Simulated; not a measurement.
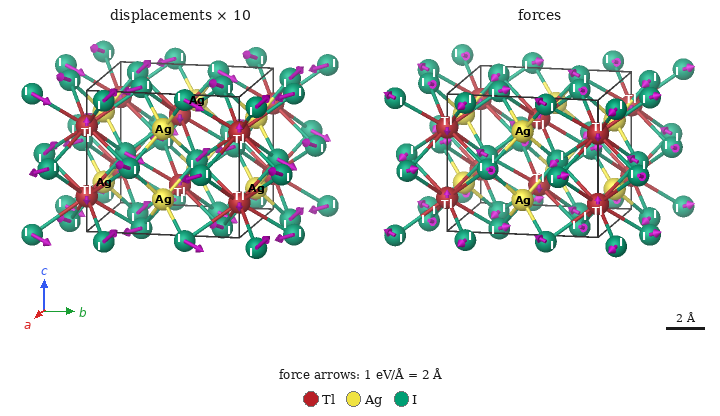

Left: solid TlAgI2 (set up in I4/mcm) in its unrelaxed database cell, with purple arrows for the displacements applied to it (without the part that the change of the cell carries along). Right: the displaced structure with the computed forces. Besides, the cell is strained by −2.7 % along c and −1.2 % across it (volume −4.9 %). The picture is a ball-and-stick view of the conventional cell (2 times the calculation's cell), seen slightly off an axis. Lengths and directions refer to the drawn axes.

Method: DFT PBE+D3(BJ), scalar-relativistic, plane waves, PAW. Set-up: plane-wave cutoff 420 eV; k-point mesh 6 × 6 × 6; occupations gaussian; smearing width 0.02 eV; no spin polarisation.

**Where do the forces point?**

Atoms are displaced by up to 0.13 Å (root mean square over those that move 0.11 Å) relative to the cell. No relaxation follows. Energy change: +14.6 meV per atom. The pressure goes from −0.4 to 0.3 GPa. The principal stresses (compression positive) are 0.6 GPa along c and 0.2 GPa across it. The largest forces, 0.4 eV/Å, act on 4 I atoms of the calculation's cell. The forces point straight back along the displacements (cosine −0.99). Among the bonded contacts that change: I–Tl 3.606 → 3.434 to 3.615 Å, Ag–I 2.877 → 2.885 to 2.942 Å. The space group (tolerance 0.01 Å) goes from I4/mcm (No. 140) to I-4 (No. 82).

Timing: of two timed runs behind this (PBE+D3(BJ) single point; inputs of 8 atoms), the shorter took 46 s of wall time and the longer 72 s, on one thread of Intel Xeon Platinum 8259CL (Skylake/Cascade Lake). Launch command: `dft run input.yaml --threads 1 --pin off --max-ram 2560MiB --backend cpu --events-out ev --progress --plain --runs-dir out`. The hosts were shared, so the times are rough. The program was a development build.
